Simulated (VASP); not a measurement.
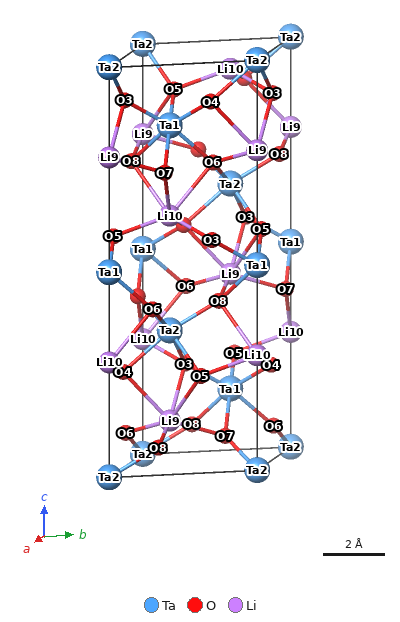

Fig. 1: The input geometry (ball-and-stick view of the cell 3 times as large as that of the calculation, set on its symmetry axes, seen slightly off an axis; atoms are numbered from 1 in the order of the input). Near neighbours in the crystal (not all of them lie inside the picture): Ta has 6 O at 1.91 to 2.07 Å; O has 2 Li at 2.04 to 2.31 Å and 2 Ta at 1.91 to 2.07 Å; Li has 6 O at 2.04 to 2.31 Å.

**Geometry relaxation, with input and output: LiTaO3 (part 1 of 4)**

System: LiTaO3 (R3c, 10 atoms in the cell).
Method: Kohn-Sham DFT of a periodic cell, PBE, VASP PAW PBE potentials, recommended, no spin polarisation (VASP 6.6.1).

The structure derives from an entry of the Crystallography Open Database. It belongs to a series of runs on one base structure; here: strain = 0.0.

### INCAR
```
SYSTEM = LiTaO3
PREC     = Accurate       ! precision mode
ENCUT    = 520            ! plane-wave cutoff, eV
EDIFF    = 1E-7           ! SCF threshold, eV
ISMEAR   = -1             ! smearing method
SIGMA    = 0.05           ! smearing width, eV
LREAL    = .False.        ! projectors in reciprocal space
LASPH    = .True.         ! aspherical terms in the spheres
NELM     = 80             ! most SCF steps
ALGO     = Normal         ! electronic algorithm
ISIF     = 2              ! what is computed and relaxed
LWAVE    = .False.        ! write WAVECAR
LCHARG   = .False.        ! write CHGCAR
GGA      = PE             ! functional
IBRION   = 2              ! ionic algorithm
NSW      = 40             ! ionic steps
EDIFFG   = -0.01          ! ionic threshold
```

### KPOINTS
```
regular mesh
0
Gamma
  5 5 5
  0 0 0
```

### POSCAR
```
LiTaO3
1.0
    2.5770000000      1.4878316437      4.5943333333
   -2.5770000000      1.4878316437      4.5943333333
    0.0000000000     -2.9756632874      4.5943333333
Ta O Li
2 6 2
Direct
    0.4991000000      0.4991000000      0.4991000000
    0.9991000000      0.9991000000      0.9991000000
    0.1363000000      0.7735700000      0.3807300000
    0.7735700000      0.3807300000      0.1363000000
    0.3807300000      0.1363000000      0.7735700000
    0.8807300000      0.2735700000      0.6363000000
    0.6363000000      0.8807300000      0.2735700000
    0.2735700000      0.6363000000      0.8807300000
    0.2192000000      0.2192000000      0.2192000000
    0.7192000000      0.7192000000      0.7192000000
```

Command:
```bash
cat potpaw_PBE.64/Ta_pv/POTCAR potpaw_PBE.64/O/POTCAR potpaw_PBE.64/Li_sv/POTCAR > POTCAR
mpirun -np 1 vasp_std > vasp.out
```

### OSZICAR
```
N       E                     dE             d eps       ncg     rms          rms(c)
DAV:   1     0.601298877545E+03    0.60130E+03   -0.35341E+04  1460   0.178E+03
DAV:   2    -0.525696109236E+02   -0.65387E+03   -0.63262E+03  1792   0.477E+02
DAV:   3    -0.984525403617E+02   -0.45883E+02   -0.45675E+02  1930   0.125E+02
DAV:   4    -0.100829199053E+03   -0.23767E+01   -0.23734E+01  2488   0.225E+01
DAV:   5    -0.101039099896E+03   -0.20990E+00   -0.20989E+00  1970   0.378E+00    0.503E+01
DAV:   6    -0.845280666761E+02    0.16511E+02   -0.83174E+01  1588   0.533E+01    0.194E+01
DAV:   7    -0.843988399028E+02    0.12923E+00   -0.42508E+00  1680   0.114E+01    0.119E+01
DAV:   8    -0.843356519334E+02    0.63188E-01   -0.68304E-01  1764   0.536E+00    0.166E+00
DAV:   9    -0.843278248086E+02    0.78271E-02   -0.64772E-02  2090   0.145E+00    0.342E-01
DAV:  10    -0.843280597039E+02   -0.23490E-03   -0.10859E-02  1682   0.733E-01    0.157E-01
DAV:  11    -0.843282822332E+02   -0.22253E-03   -0.16437E-03  1678   0.265E-01    0.795E-02
DAV:  12    -0.843283371049E+02   -0.54872E-04   -0.23464E-04  1854   0.100E-01    0.128E-02
DAV:  13    -0.843283387852E+02   -0.16803E-05   -0.23954E-05  1842   0.328E-02    0.446E-03
DAV:  14    -0.843283393114E+02   -0.52616E-06   -0.34720E-06  1718   0.102E-02    0.239E-03
DAV:  15    -0.843283394505E+02   -0.13907E-06   -0.61794E-07  1598   0.390E-03    0.519E-04
DAV:  16    -0.843283393920E+02    0.58437E-07   -0.49132E-08   818   0.154E-03
   1 F= -.84328339E+02 E0= -.84328339E+02  d E =-.843283E+02
       N       E                     dE             d eps       ncg     rms          rms(c)
DAV:   1    -0.843201149568E+02    0.82245E-02   -0.79694E+00  1444   0.178E+01    0.978E-01
DAV:   2    -0.843462249963E+02   -0.26110E-01   -0.29170E-01  1444   0.334E+00    0.694E-01
DAV:   3    -0.843452665581E+02    0.95844E-03   -0.94157E-03  2074   0.574E-01    0.381E-01
DAV:   4    -0.843451396451E+02    0.12691E-03   -0.21193E-03  1612   0.279E-01    0.637E-02
DAV:   5    -0.843451291298E+02    0.10515E-04   -0.38723E-04  1626   0.111E-01    0.374E-02
DAV:   6    -0.843451182043E+02    0.10925E-04   -0.35548E-05  1856   0.403E-02    0.136E-02
DAV:   7    -0.843451170699E+02    0.11345E-05   -0.84068E-06  1880   0.176E-02    0.353E-03
DAV:   8    -0.843451169645E+02    0.10542E-06   -0.64076E-07  1490   0.433E-03    0.100E-03
DAV:   9    -0.843451169979E+02   -0.33408E-07   -0.90203E-08   746   0.201E-03
   2 F= -.84345117E+02 E0= -.84345117E+02  d E =-.167776E-01
       N       E                     dE             d eps       ncg     rms          rms(c)
DAV:   1    -0.843448877560E+02    0.22921E-03   -0.14184E-01  1444   0.238E+00    0.125E-01
DAV:   2    -0.843453501861E+02   -0.46243E-03   -0.51706E-03  1444   0.444E-01    0.879E-02
DAV:   3    -0.843453328646E+02    0.17322E-04   -0.16483E-04  2066   0.742E-02    0.487E-02
DAV:   4    -0.843453279134E+02    0.49512E-05   -0.38354E-05  1606   0.392E-02    0.783E-03
DAV:   5    -0.843453277418E+02    0.17162E-06   -0.81175E-06  1626   0.167E-02    0.416E-03
DAV:   6    -0.843453276144E+02    0.12741E-06   -0.53607E-07  1550   0.440E-03    0.180E-03
DAV:   7    -0.843453275430E+02    0.71324E-07   -0.63348E-08   740   0.172E-03
   3 F= -.84345328E+02 E0= -.84345328E+02  d E =-.169882E-01
       N       E                     dE             d eps       ncg     rms          rms(c)
DAV:   1    -0.843465696176E+02   -0.12420E-02   -0.20977E+00  1444   0.835E+00    0.250E-01
DAV:   2    -0.843502978701E+02   -0.37283E-02   -0.41879E-02  1634   0.114E+00    0.152E-01
DAV:   3    -0.843501366410E+02    0.16123E-03   -0.16705E-03  2192   0.196E-01    0.947E-02
DAV:   4    -0.843500193007E+02    0.11734E-03   -0.47501E-04  1574   0.142E-01    0.179E-02
DAV:   5    -0.843500282261E+02   -0.89255E-05   -0.10369E-04  1762   0.550E-02    0.143E-02
DAV:   6    -0.843500278493E+02    0.37689E-06   -0.44638E-06  2130   0.111E-02    0.479E-03
DAV:   7    -0.843500276109E+02    0.23832E-06   -0.11031E-06  1364   0.783E-03    0.901E-04
DAV:   8    -0.843500276087E+02    0.22228E-08   -0.34240E-07  1138   0.313E-03
   4 F= -.84350028E+02 E0= -.84350028E+02  d E =-.470007E-02
       N       E                     dE             d eps       ncg     rms          rms(c)
DAV:   1    -0.843484789687E+02    0.15486E-02   -0.18032E+00  1444   0.774E+00    0.231E-01
DAV:   2    -0.843516820603E+02   -0.32031E-02   -0.35965E-02  1634   0.105E+00    0.140E-01
DAV:   3    -0.843515439869E+02    0.13807E-03   -0.14369E-03  2192   0.181E-01    0.873E-02
DAV:   4    -0.843514425642E+02    0.10142E-03   -0.40868E-04  1590   0.132E-01    0.165E-02
DAV:   5    -0.843514502531E+02   -0.76889E-05   -0.89239E-05  1740   0.510E-02    0.132E-02
DAV:   6    -0.843514499044E+02    0.34867E-06   -0.38262E-06  2106   0.103E-02    0.445E-03
DAV:   7    -0.843514497071E+02    0.19727E-06   -0.93749E-07  1352   0.724E-03    0.833E-04
DAV:   8    -0.843514497019E+02    0.52851E-08   -0.28811E-07  1066   0.291E-03
   5 F= -.84351450E+02 E0= -.84351450E+02  d E =-.612216E-02
       N       E                     dE             d eps       ncg     rms          rms(c)
DAV:   1    -0.843514436506E+02    0.60566E-05   -0.31107E-03  1444   0.322E-01    0.959E-03
DAV:   2    -0.843514489720E+02   -0.53214E-05   -0.61363E-05  1634   0.436E-02    0.583E-03
DAV:   3    -0.843514486456E+02    0.32638E-06   -0.24663E-06  2038   0.753E-03    0.352E-03
DAV:   4    -0.843514483015E+02    0.34413E-06   -0.71235E-07  1304   0.564E-03    0.689E-04
DAV:   5    -0.843514483120E+02   -0.10526E-07   -0.14176E-07   738   0.223E-03
   6 F= -.84351448E+02 E0= -.84351448E+02  d E =-.612077E-02
       N       E                     dE             d eps       ncg     rms          rms(c)
DAV:   1    -0.843514597945E+02   -0.11493E-04   -0.37467E-02  1444   0.125E+00    0.444E-02
DAV:   2    -0.843515578565E+02   -0.98062E-04   -0.10642E-03  1452   0.210E-01    0.297E-02
DAV:   3    -0.843515560699E+02    0.17865E-05   -0.27142E-05  2062   0.319E-02    0.172E-02
DAV:   4    -0.843515558334E+02    0.23651E-06   -0.66113E-06  1844   0.173E-02    0.286E-03
DAV:   5    -0.843515558733E+02   -0.39903E-07   -0.12598E-06  1436   0.656E-03    0.173E-03
DAV:   6    -0.843515558748E+02   -0.14352E-08   -0.51851E-08   722   0.162E-03
   7 F= -.84351556E+02 E0= -.84351556E+02  d E =-.107563E-03
       N       E                     dE             d eps       ncg     rms          rms(c)
DAV:   1    -0.843515093632E+02    0.46510E-04   -0.39075E-02  1444   0.127E+00    0.456E-02
DAV:   2    -0.843516118129E+02   -0.10245E-03   -0.11121E-03  1452   0.214E-01    0.305E-02
DAV:   3    -0.843516099461E+02    0.18667E-05   -0.28400E-05  2062   0.326E-02    0.176E-02
DAV:   4    -0.843516096959E+02    0.25022E-06   -0.68931E-06  1852   0.176E-02    0.293E-03
DAV:   5    -0.843516097358E+02   -0.39847E-07   -0.13065E-06  1436   0.669E-03    0.177E-03
DAV:   6    -0.843516097369E+02   -0.11196E-08   -0.53944E-08   722   0.165E-03
   8 F= -.84351610E+02 E0= -.84351610E+02  d E =-.161425E-03
       N       E                     dE             d eps       ncg     rms          rms(c)
DAV:   1    -0.843516564869E+02   -0.46751E-04   -0.26938E-02  1444   0.950E-01    0.178E-02
DAV:   2    -0.843516934737E+02   -0.36987E-04   -0.40673E-04  1612   0.116E-01    0.106E-02
DAV:   3    -0.843516924154E+02    0.10583E-05   -0.13680E-05  2234   0.189E-02    0.598E-03
DAV:   4    -0.843516916310E+02    0.78442E-06   -0.29121E-06  1590   0.112E-02    0.127E-03
DAV:   5    -0.843516916983E+02   -0.67368E-07   -0.57974E-07  1442   0.408E-03
   9 F= -.84351692E+02 E0= -.84351692E+02  d E =-.819614E-04
       N       E                     dE             d eps       ncg     rms          rms(c)
DAV:   1    -0.843515038908E+02    0.18774E-03   -0.24237E-01  1444   0.285E+00    0.535E-02
DAV:   2    -0.843518367354E+02   -0.33284E-03   -0.36580E-03  1606   0.347E-01    0.318E-02
DAV:   3    -0.843518276671E+02    0.90683E-05   -0.12468E-04  2242   0.569E-02    0.179E-02
DAV:   4    -0.843518215218E+02    0.61453E-05   -0.27059E-05  1814   0.336E-02    0.389E-03
DAV:   5    -0.843518220967E+02   -0.57493E-06   -0.50605E-06  1656   0.119E-02    0.263E-03
DAV:   6    -0.843518221118E+02   -0.15119E-07   -0.21277E-07  1010   0.254E-03
  10 F= -.84351822E+02 E0= -.84351822E+02  d E =-.212375E-03
       N       E                     dE             d eps       ncg     rms          rms(c)
DAV:   1    -0.843518111005E+02    0.10996E-04   -0.12395E-02  1444   0.645E-01    0.121E-02
DAV:   2    -0.843518282844E+02   -0.17184E-04   -0.18893E-04  1612   0.790E-02    0.717E-03
DAV:   3    -0.843518278041E+02    0.48029E-06   -0.63435E-06  2258   0.129E-02    0.405E-03
DAV:   4    -0.843518274285E+02    0.37560E-06   -0.13279E-06  1510   0.763E-03    0.856E-04
DAV:   5    -0.843518274607E+02   -0.32192E-07   -0.26444E-07  1188   0.279E-03
  11 F= -.84351827E+02 E0= -.84351827E+02  d E =-.217724E-03
       N       E                     dE             d eps       ncg     rms          rms(c)
DAV:   1    -0.843517970104E+02    0.30418E-04   -0.64232E-02  1444   0.142E+00    0.289E-02
DAV:   2    -0.843518873558E+02   -0.90345E-04   -0.94110E-04  1574   0.169E-01    0.161E-02
DAV:   3    -0.843518882142E+02   -0.85843E-06   -0.41354E-05  2348   0.300E-02    0.856E-03
DAV:   4    -0.843518876238E+02    0.59039E-06   -0.39380E-06  1678   0.138E-02    0.196E-03
DAV:   5    -0.843518877331E+02   -0.10934E-06   -0.75323E-07  1314   0.486E-03    0.135E-03
DAV:   6    -0.843518877453E+02   -0.12133E-07   -0.29378E-08   722   0.131E-03
  12 F= -.84351888E+02 E0= -.84351888E+02  d E =-.602846E-04
```

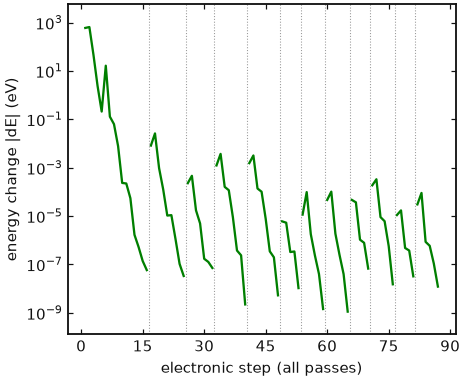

Fig. 2: Convergence of the self-consistent field: energy change |dE| against the electronic step. Each stretch between dotted lines is the SCF of one geometry step of a relaxation. The 12 ionic steps take 5 to 16 electronic steps each. The density is held fixed in the first few steps, and dE rises again when its update begins.

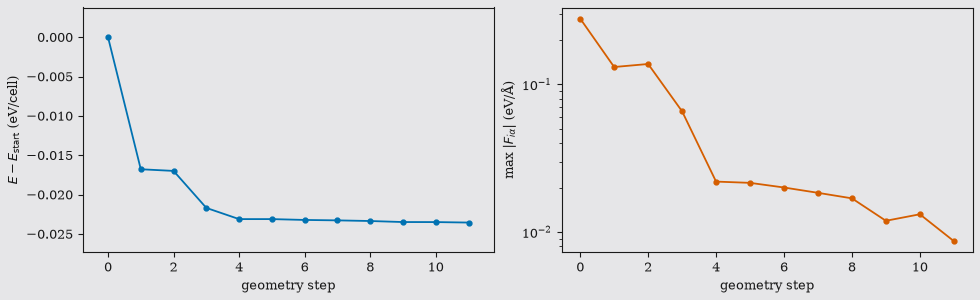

Fig. 3: Progress of the relaxation, step by step (steps are counted from 0).

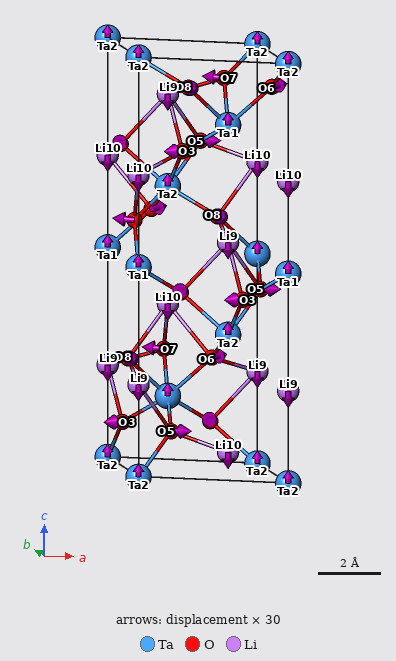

Fig. 4: The starting structure with the displacements as pink arrows, magnified 30 times (ball-and-stick view of the cell 3 times as large as that of the calculation, set on its symmetry axes, seen slightly off an axis). Over 11 geometry steps the energy falls by 23.5 meV per cell of the calculation. The largest force component goes from 0.28 to 0.0087 eV/Å. The largest moves, 0.025 Å, are those of O3, O4, O5, O6, O7 and O8. By element the largest moves are O 0.025 Å, Li 0.019 Å, Ta 0.014 Å. The cell stays as it was. Distances before and after: O3–Li10 2.041 → 2.024 Å, Ta1–O3 1.910 → 1.927 Å, O3–Li9 2.307 → 2.298 Å. The space group stays R3c (No. 161). (Atoms are counted from 1 in the order of the input.)

### Parts of OUTCAR
```
SYSTEM = LiTaO3
   PREC = Accurate
   ENCUT = 520
   EDIFF = 1E-7
   ISMEAR = -1
   LREAL = .False.
   LASPH = .True.
   NELM = 80
   ISIF = 2
   GGA = PE
   IBRION = 2
   NSW = 40
   EDIFFG = -0.01

 ion  position               nearest neighbor table
   1  0.499  0.499  0.499-   5 1.91   4 1.91   3 1.91   7 2.07   8 2.07   6 2.07  10 3.03   9 3.07
                             9 3.07   9 3.07
   2  0.999  0.999  0.999-   7 1.91   6 1.91   8 1.91   5 2.07   3 2.07   4 2.07   9 3.03  10 3.07
                            10 3.07  10 3.07
   3  0.136  0.774  0.381-   1 1.91  10 2.04   2 2.07
   4  0.774  0.381  0.136-   1 1.91  10 2.04   2 2.07
   5  0.381  0.136  0.774-   1 1.91  10 2.04   2 2.07
   6  0.881  0.274  0.636-   2 1.91   9 2.04   1 2.07
   7  0.636  0.881  0.274-   2 1.91   9 2.04   1 2.07
   8  0.274  0.636  0.881-   2 1.91   9 2.04   1 2.07
   9  0.219  0.219  0.219-   8 2.04   6 2.04   7 2.04   2 3.03   1 3.07   1 3.07   1 3.07
  10  0.719  0.719  0.719-   3 2.04   4 2.04   5 2.04   1 3.03   2 3.07   2 3.07   2 3.07

  LATTYP: Found a trigonal (rhomboedric) cell.
 ALAT       =     5.4737985693
 COS(alpha) =     0.5567168643

  Lattice vectors:

 A1 = (   2.5770000000,   1.4878316437,   4.5943333333)
 A2 = (  -2.5770000000,   1.4878316437,   4.5943333333)
 A3 = (   0.0000000000,  -2.9756632874,   4.5943333333)

Analysis of symmetry for initial positions (statically):
=====================================================================
 Subroutine PRICEL returns:
 Original cell was already a primitive cell.

 Routine SETGRP: Setting up the symmetry group for a
 trigonal (rhombohedral) supercell.

 Subroutine GETGRP returns: Found  6 space group operations
 (whereof  3 operations were pure point group operations)
 out of a pool of 12 trial point group operations.

The static configuration has the point symmetry C_3 .
 The point group associated with its full space group is C_3v.

Analysis of symmetry for dynamics (positions and initial velocities):
=====================================================================
 Subroutine PRICEL returns:
 Original cell was already a primitive cell.

 Routine SETGRP: Setting up the symmetry group for a
 trigonal (rhombohedral) supercell.

 Subroutine GETGRP returns: Found  6 space group operations
 (whereof  3 operations were pure point group operations)
 out of a pool of 12 trial point group operations.

The dynamic configuration has the point symmetry C_3 .
 The point group associated with its full space group is C_3v.

 Subroutine INISYM returns: Found  6 space group operations
 (whereof  3 operations are pure point group operations),
 and found     1 'primitive' translations

----------------------------------------------------------------------------------------

                                     Primitive cell

  volume of cell :     105.6920

  direct lattice vectors                    reciprocal lattice vectors
     2.577000000  1.487831644  4.594333333     0.194024059  0.112019843  0.072553145
    -2.577000000  1.487831644  4.594333333    -0.194024059  0.112019843  0.072553145
     0.000000000 -2.975663287  4.594333333     0.000000000 -0.224039685  0.072553145

  length of vectors
     5.473798569  5.473798569  5.473798569     0.235494670  0.235494670  0.235494670

  position of ions in fractional coordinates (direct lattice)
     0.499100000  0.499100000  0.499100000
     0.999100000  0.999100000  0.999100000
     0.136300000  0.773570000  0.380730000
     0.773570000  0.380730000  0.136300000
     0.380730000  0.136300000  0.773570000
     0.880730000  0.273570000  0.636300000
     0.636300000  0.880730000  0.273570000
     0.273570000  0.636300000  0.880730000
     0.219200000  0.219200000  0.219200000
     0.719200000  0.719200000  0.719200000

  ion indices of the primitive-cell ions
   primitive index   ion index
                 1           1
                 2           2
                 3           3
                 4           4
                 5           5
                 6           6
                 7           7
                 8           8
                 9           9
                10          10

----------------------------------------------------------------------------------------

 KPOINTS: regular mesh

Automatic generation of k-mesh.
 Grid dimensions read from file:
 generate k-points for:    5    5    5

 Generating k-lattice:

  Cartesian coordinates                     Fractional coordinates (reciprocal lattice)
     0.038804812  0.022403969  0.014510629     0.200000000  0.000000000  0.000000000
    -0.038804812  0.022403969  0.014510629     0.000000000  0.200000000  0.000000000
     0.000000000 -0.044807937  0.014510629     0.000000000  0.000000000  0.200000000

  Length of vectors
     0.047098934  0.047098934  0.047098934

  Shift w.r.t. Gamma in fractional coordinates (k-lattice)
     0.000000000  0.000000000  0.000000000

 Subroutine IBZKPT returns following result:
 ===========================================

 Found     19 irreducible k-points:
```
